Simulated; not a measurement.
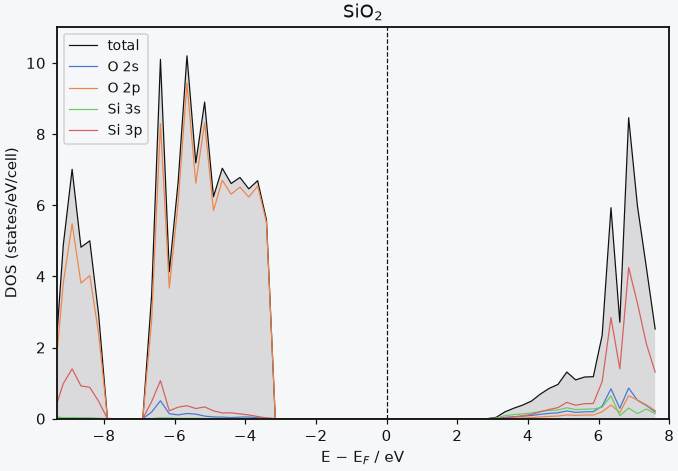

Density of states. Energies are counted from the Fermi level. The partial curves are projected on Löwdin-orthogonalised atomic shells.

System: SiO₂, space group P6_222, 9 atoms in the cell, a database entry, rescaled.

Method: DFT with r2SCAN, PAW plane waves, no spin polarisation, 6×6×5 k mesh, Fermi-Dirac smearing of 0.1 eV.

Is there a gap at the Fermi level, and how wide?

Answer. There is a gap; over the k points computed it is 6.28 eV.

How wide is the upper valence band?

Answer. The upper group of valence states starts about 3.3 eV under the valence-band top (which lies at −3.3 eV on this axis), with a gap beneath it; it holds about 24 electrons a cell.

The run behind this (9 atoms in its input) took 89 s of wall time on one thread (processor not recorded). The program was a development build.
